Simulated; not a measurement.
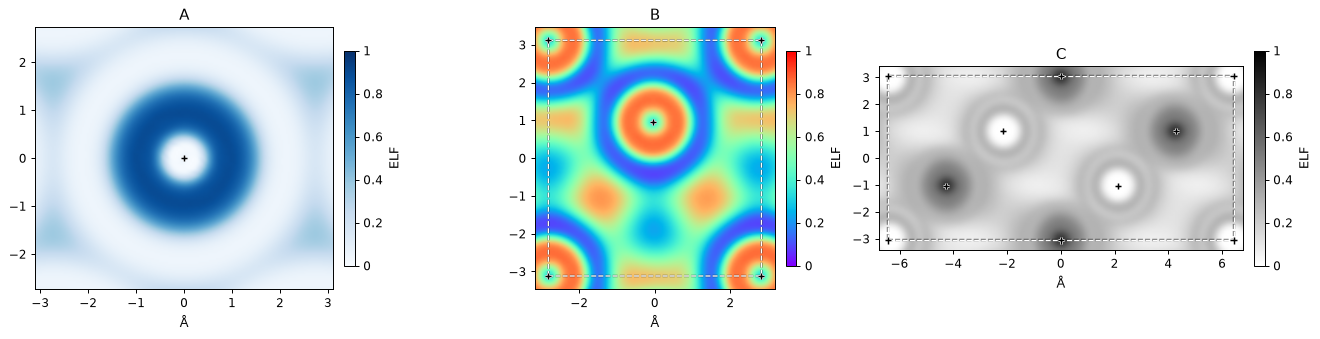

The ELF of 3 systems, each on a plane through atoms (crosses mark nuclei in the plane).

Computed with DFT PBE, scalar-relativistic, plane waves, PAW.

System 1: InHg, the (110) plane of the conventional cell. Space group R-3m; changed on purpose from its base cell (strained, and its atoms moved where the space group lets them); computed pressure about 7 GPa in this cell; computed without spin polarisation.

System 2: Y, the (110) plane of the conventional cell. Space group P-1; changed on purpose from its base cell (all atoms moved at random, cell strained at random).

```
CELL_PARAMETERS angstrom
-1.82291 -3.11941 0.00538
-1.82468 3.12043 0.00557
0.01724 -0.00017 -5.63975
ATOMIC_POSITIONS crystal
Y 0.68281 0.33710 0.75475
Y 0.31719 0.66290 0.24525
```

System 3: Cs, the (001) plane of the conventional cell. Space group P6₃/mmc; a structure from a database of computed crystals, not necessarily the ambient phase; changed on purpose from its base cell (strained, and its atoms moved where the space group lets them).

```
Cs
1.0
     5.50658    0.00000    0.00000
    -2.75329    4.76883    0.00000
     0.00000    0.00000   18.60196
Cs
4
Cartesian
  0.0000 0.0000 0.0000
  0.0000 3.1792 4.6505
  0.0000 0.0000 9.3010
  2.7533 1.5896 13.9515
```

> Which map belongs to which system?

Panel A is system 3, Cs: the plane holds Cs. Panel B is system 2, Y: the plane holds Y. Y–Y (3.51 Å): the ELF is about 0.20 at the midpoint (no shared electron pair shows on this line). Panel C is system 1, InHg: the plane holds In and Hg. In–Hg (2.96 Å): the ELF is about 0.30 at the midpoint; no shared electron pair shows on this line.

Cost: 3 timed runs behind this (PBE single point; inputs of 2 to 4 atoms) needed 40 to 62 s of wall time each, on one thread (processor not recorded). Launch command: `dft run input.yaml --threads 1 --pin off --max-ram 1331MiB --backend cpu --events-out ev --progress --plain --runs-dir out`. The program was a development build.
